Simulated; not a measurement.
System: Ta$_{3}$N.

The calculation's input:

```
crystal:
  lattice:
    - [3.0523055267, 0.0, 0.0]
    - [-1.5261527634, 2.6433741262, 0.0]
    - [0.0, 0.0, 7.573967174]
  atoms:
    - { symbol: Ta, position: [0.6666666667, 0.3333333333, 0.82607] }
    - { symbol: Ta, position: [0.3333333333, 0.6666666667, 0.17393] }
    - { symbol: Ta, position: [0.0, 0.0, 0.5] }
    - { symbol: "N", position: [0.0, 0.0, 0.0] }
hamiltonian:
  xc: lda
  pseudopotentials: { kind: paw }
kpoints:
  mp_grid: { grid: [10, 10, 4] }
scf:
  occupations: { method: fermi_dirac, width: 0.05 }
output:
  forces: true
  stress: true
  eigenvalues: true
  write_density: true
  write_potential: true
  elf: true
  volumetric_format: npy
```

Command:

```sh
dft run input.yaml --threads 2 --pin off --max-ram 5632MiB --backend cpu --events-out ev --progress --plain --runs-dir out
```

Below, planes, directions and counts refer to the conventional cell (a = 3.05 Å, b = 3.05 Å, c = 7.57 Å, α = 90.00°, β = 90.00°, γ = 120.00°).

Space group P-3m1; a cell that goes back to a database of computed crystals (as listed there, or changed since), not necessarily the ambient phase; not relaxed (largest force 0.6 eV/Å); computed pressure about −17 GPa in this cell.

These are results of Kohn-Sham DFT of a periodic cell, LDA, built-in PAW, not measurements.

Q: What can the converged valence pseudo-density and electron localisation function tell about the bonding?

A: Ta–Ta (3.05 Å): ρ at the midpoint is about 0.24 e/Å³; the ELF is about 0.35 at the midpoint.

Q: Does the calculation make it a metal, or give it a gap?

A: It has no gap at the Fermi level in this calculation; for some compounds with open d or f shells that is a failure of the functional, or of the magnetic order tried, and not a property.

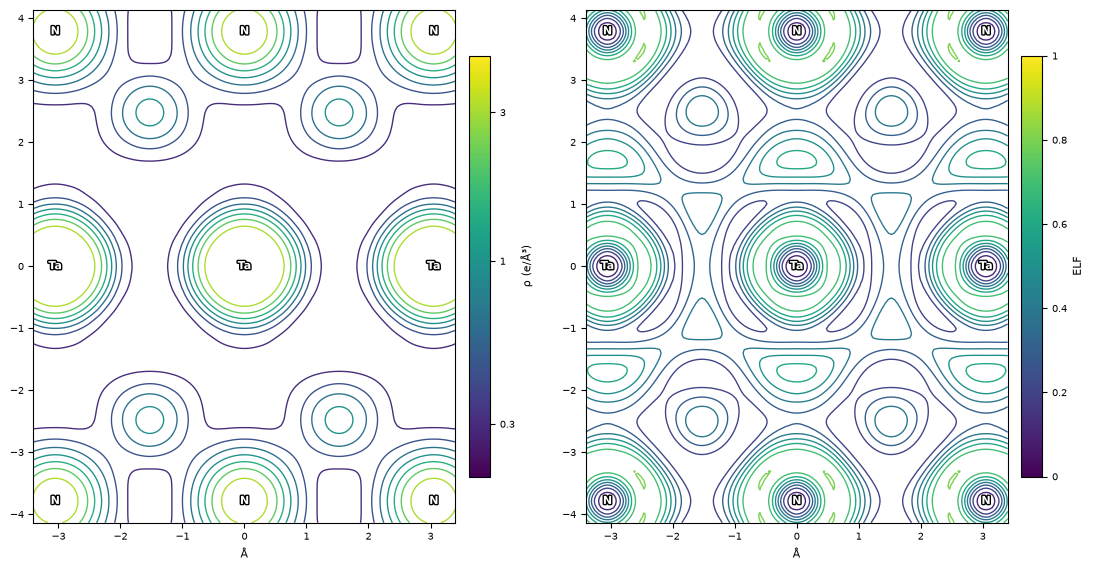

Computed valence pseudo-density and electron localisation function on the (010) plane of the conventional cell, in this order. Atoms just off the plane (Ta, 0.9 Å away) can leave unmarked features too.

A run of the LDA single point behind this (4 atoms in its input) needed 1.7 s of wall time on 2 threads of Intel Xeon 6975P-C (Granite Rapids), with a peak memory of 0.41 GiB. The host was shared, and the program was a development build.
